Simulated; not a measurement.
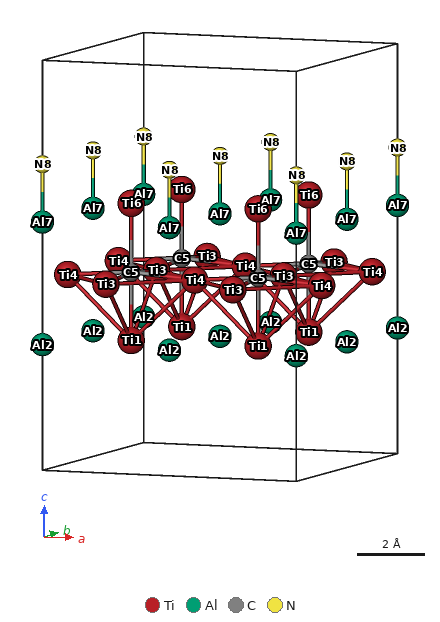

Fig. 1: The structure as given in the input (ball-and-stick view of the 2 × 2 repeat of the cell, with the vacuum cut short, seen slightly off an axis; atoms are numbered from 1 in the order of the input).

## Single-point calculation of Ti₄Al₂CN

The run: single-point calculation of Ti₄Al₂CN (slab, 8 atoms in the cell). Method and program: DFT, PBEsol, plane waves, PAW.

The structure derives from a Materials Project entry.

### Input
```yaml
crystal:
  lattice:
    - [4.1408350556, 0.0, 0.0]
    - [0.0, 4.1408350556, 0.0]
    - [0.0, 0.0, 23.1408350556]
  atoms:
    - { symbol: Ti, position: [0.5, 0.5, 0.3673160446] }
    - { symbol: Al, position: [0.0, 0.0, 0.3673160446] }
    - { symbol: Ti, position: [0.5, 0.0, 0.4505751073] }
    - { symbol: Ti, position: [0.0, 0.5, 0.4505751073] }
    - { symbol: C, position: [0.5, 0.5, 0.4572807168] }
    - { symbol: Ti, position: [0.5, 0.5, 0.5479386115] }
    - { symbol: Al, position: [0.0, 0.0, 0.5287483033] }
    - { symbol: "N", position: [0.0, 0.0, 0.6049522094] }
basis:
  ecutwfc: 420
kpoints:
  mp_grid: { grid: [7, 7, 1] }
hamiltonian:
  xc: pbesol
scf:
  occupations: { method: fermi_dirac, width: 0.3 }
  n_extra_bands: 0
  max_iter: 80
output:
  forces: true
  eigenvalues: true
efield:
  axis: 3
  dipole_correction: true
  ramp_width: 0.04
```

Run as:
```bash
dft run input.yaml --threads 1 --pin off --max-ram 2560MiB --backend cpu --events-out ev --progress --plain --runs-dir out
```

### What the program printed
```
Error: inconsistent input (scf.n_extra_bands, scf.occupations.method): n_bands = 32 leaves no empty band above the 32 bands per channel that the deck's 63 electrons occupy, and the occupations search for the Fermi level (a smearing at a finite width, or tetrahedra): a level found among occupied bands alone can fill a metal as an insulator; raise scf.n_extra_bands until at least 33 bands are solved (omitted, it auto-derives to 46) (see scf.n_extra_bands in the input reference)
```

### Outcome

```csv
quantity,value
outcome,refused by the program
hardware,"1 thread of Arm Neoverse V1, 24 GiB of memory available, shared host"
```

### Diagnosis

A setting was made wrong on purpose: too few bands (`scf.n_extra_bands` and `scf.occupations`). Smearing needs empty bands above the Fermi level. The program refused the input: “inconsistent input (scf.n_extra_bands, scf.occupations.method): n_bands = 32 leaves no empty band above the 32 bands per channel that the deck's 63 electrons occupy, and the occupations search for the Fermi level (a smearing at a finite width, or tetrahedra): a level found among occupied bands alone can fill a metal as an insulator …”

The run behind this (8 atoms in its input) lasted 0.21 s of wall time on one thread of Arm Neoverse V1. The machine was shared with other jobs. The program was a development build.
